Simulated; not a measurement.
Read the following structure.

```
CELL_PARAMETERS angstrom
5.93000 0.00000 0.00000
0.00000 5.93000 0.00000
0.00000 0.00000 5.93000
ATOMIC_POSITIONS crystal
Pb 0.00000 0.00000 0.00000
S 0.50000 0.00000 0.00000
Pb 0.00000 0.50000 0.50000
S 0.50000 0.50000 0.50000
Pb 0.50000 0.00000 0.50000
S 0.00000 0.00000 0.50000
Pb 0.50000 0.50000 0.00000
S 0.00000 0.50000 0.00000
```

> Work out the structure from the coordinates.

Composition: PbS. It belongs to space group Fm-3m (No. 225) and has a face-centred cubic lattice. Among the common structure types it is rock salt (NaCl type). The cell comprises 4 formula units: 4 Pb, 4 S. The polyhedra are PbS6 octahedra; they share corners and edges. The Pb atoms are each bonded to six S in an octahedral arrangement at 2.96 Å. S bonds to six Pb in an octahedral arrangement at 2.96 Å. The bonds build a three-dimensional framework.

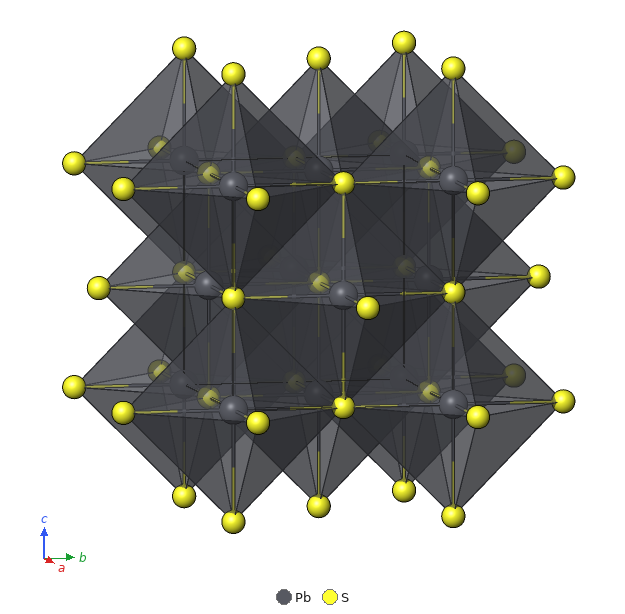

Polyhedral drawing of the structure, looking slightly off an axis. Lines trace the edges of the conventional unit cell. A few atoms beyond the faces are included.

Starting structure: a structure based on an entry of the Crystallography Open Database. Earlier steps of the study may have refined or changed the cell and positions. A calculation with the program used it as input.

A run of the PBE single point behind this (2 atoms in its input) took 0.75 s of wall time on 4 threads of Intel Xeon at 2.7 GHz, with a peak memory of 0.34 GiB. Command: `dft run input.yaml --threads 4 --pin off --max-ram 10240MiB --backend cpu --events-out ev --progress --plain --runs-dir out`. The host was shared with other jobs. The program was a development build.
